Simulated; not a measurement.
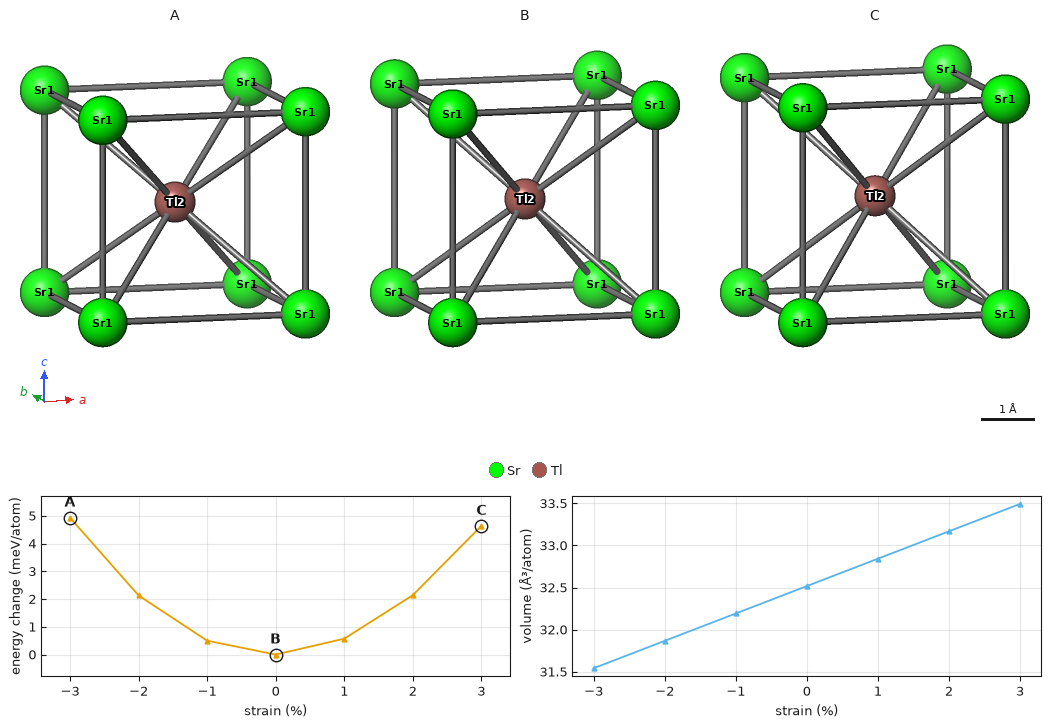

Members of a series of calculations on solid SrTl (set up in Pm-3m), marked on the first curve. A ball-and-stick model of the cell of the calculation, seen slightly off an axis.

Theory: DFT PBEsol, scalar-relativistic, plane waves, PAW. Settings: plane-wave cutoff 420 eV; k-point mesh 14 × 14 × 14; occupations gaussian; smearing width 0.1 eV; no spin polarisation.

Describe the series.

Answer. Strain along c alone, the other axes held, atoms relaxed. A (strain −3.0 %): energy change 4.9 meV/atom, volume 31.54 Å³ per atom. B (strain 0.0 %): energy change 0.0 meV/atom, volume 32.52 Å³ per atom. C (strain 3.0 %): energy change 4.6 meV/atom, volume 33.49 Å³ per atom. The rest compares A with C. The volume changes by +6.2 %, with a = b unchanged at 4.021 Å, c 3.901 → 4.142 Å (+6.2 %). Among the bonded contacts that change: Sr–Sr 3.901 → 4.142 Å, Sr–Tl 3.448 → 3.518 Å.

Timing: 7 of the runs behind this (PBEsol single point; inputs of 2 atoms) took 6.7 to 16 s of wall time each (median 15 s), on one thread of Arm Neoverse V1. The hosts were shared with other jobs. The program was a development build.
